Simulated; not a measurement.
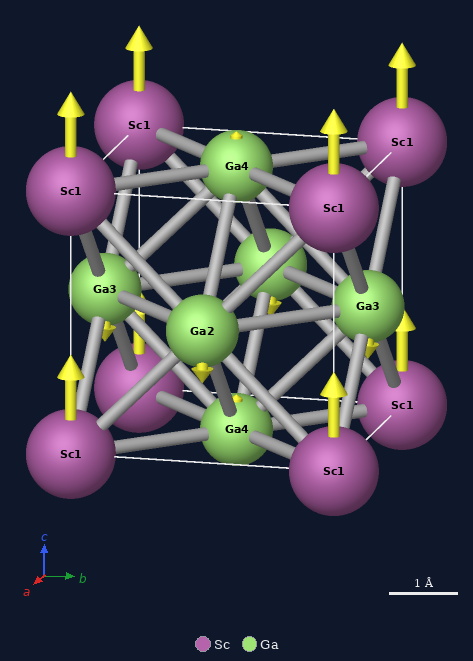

Normal modes of solid ScGa$_{3}$, space group Pm-3m (No. 221), at the zone centre. The optical levels lie at 136 (×3), 137 (×3), 263 (×3) cm⁻¹. One mode is drawn. The yellow arrows are the displacements of the atoms (eigenvector over the root of the mass), of arbitrary overall length and sign. A ball-and-stick model of the cell of the calculation, seen slightly off an axis.

Computed with DFT LDA, scalar-relativistic, plane waves, PAW. Settings: plane-wave cutoff 420 eV; k-point mesh 10 × 10 × 10; occupations fermi dirac; smearing width 0.15 eV; no spin polarisation.

The frequencies depend somewhat on the k-mesh and the smearing.

To which level does it belong?

The level at 263 cm⁻¹. This is the T₁u mode (triply degenerate; one member of the set is drawn), the highest optical level, infrared-active by symmetry. All motion is along c; the kinetic energy is shared as Sc 69 %, Ga 31 %. In this calculation the crystal has no gap, so free carriers would screen its infrared response.

Time and hardware: a run of the LDA phonon calculation behind this took 3 min (wall time) on one thread of Arm Neoverse V2, with a peak memory of 1.7 GiB. The command was `dft run input.yaml --threads 1 --pin off --max-ram 3072MiB --backend cpu --events-out ev --progress --plain --runs-dir out`. The host was shared, and the program was a development build.
